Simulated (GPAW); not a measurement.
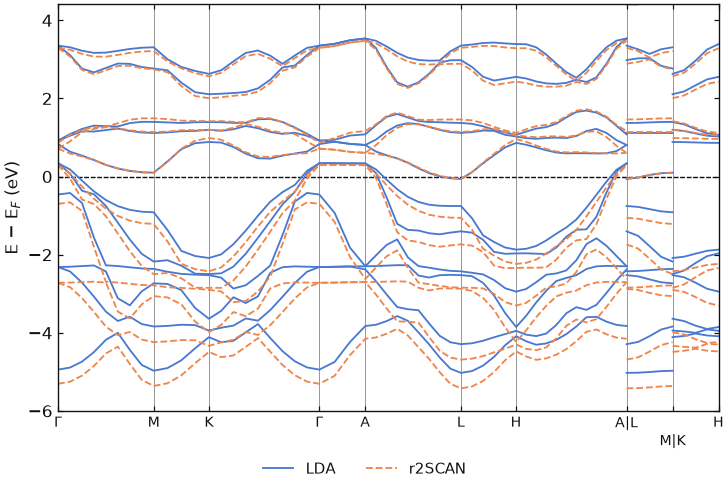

Band structures of TiTeSe, space group P3m1, 3 atoms in the cell (a = 3.685 Å, c = 6.635 Å (hexagonal axes)), by two methods on the same cell. Each is counted from its own Fermi level.

### How do the methods compare?

Both give a metal. Levels within 1 eV of the Fermi level in either run differ by 0.11 eV on average and by 0.30 eV at most (at L). Filled levels 1 to 5 eV under it lie 0.36 eV deeper on average in r2SCAN than in LDA.

Settings. LDA: the program's PAW data sets (release 1.2.1) made for this functional, no spin polarisation, no spin-orbit coupling, 7×7×4 k mesh, 600 eV cutoff, Fermi-Dirac smearing of 0.05 eV (GPAW). r2SCAN: GPAW PAW data sets (gpaw-data 1.2.1), no spin polarisation, no spin-orbit coupling, 7×7×4 k mesh, 600 eV cutoff, Fermi-Dirac smearing of 0.05 eV (GPAW 26.7.0).

The cell is at −5 GPa in LDA and −0 GPa in r2SCAN. Spin-orbit coupling is left out, which matters for Te and Se. The k mesh is thin for a metal, so its Fermi level is uncertain. The cell comes from a database of computed structures, and whether it is the stable form of this composition wasn't checked. r2SCAN: the PAW data sets were made with another functional.

Wall times with 3 atoms in the input: LDA band structure, 76 s; r2SCAN band structure, 4.3 min. They ran on one thread of Arm Neoverse V2. Each time covers all that its run computed. The hosts were shared with other jobs, which can slow a run.
